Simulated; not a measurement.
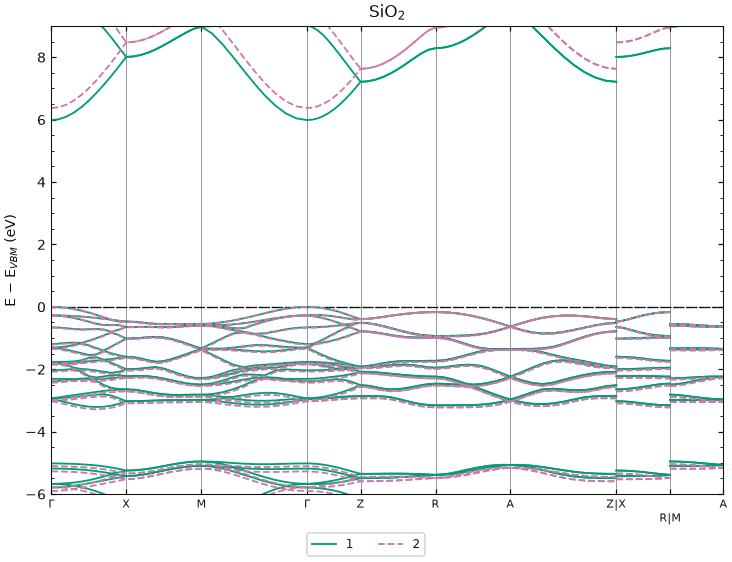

Band structures of SiO2, space group P4_12_12 (No. 92), 12 atoms in the cell (a = 4.982 Å, c = 6.963 Å (tetragonal axes)), by two methods on the same cell. Each is counted from its own valence-band top.

Q: Which curve is which? The methods: r2SCAN, revPBE.

A: 1 is revPBE; 2 is r2SCAN. revPBE gives a gap of 5.99 eV along the path and r2SCAN gives a gap of 6.37 eV along the path.

Settings. revPBE: built-in PAW, no spin polarisation, no spin-orbit coupling, 6×6×4 k mesh, 420 eV cutoff, Fermi-Dirac smearing of 0.05 eV. r2SCAN: built-in PAW, no spin polarisation, no spin-orbit coupling, 6×6×4 k mesh, 500 eV cutoff, Fermi-Dirac smearing of 0.05 eV.

The cell is at 2 GPa in r2SCAN and 8 GPa in revPBE. The cell was measured hot, at 340 K. The PAW data sets were made with another functional. LDA, GGA and most meta-GGA functionals understate gaps. The usual form of SiO2 is α-quartz.

Time and hardware: of two timed runs behind this (inputs of 12 atoms), the shorter took 27 s of wall time and the longer 68 s, on 4 threads of Arm Neoverse V2 or Intel Xeon at 2.5 GHz (Skylake/Cascade Lake). The hosts were shared, so the times are rough. The program was a development build.
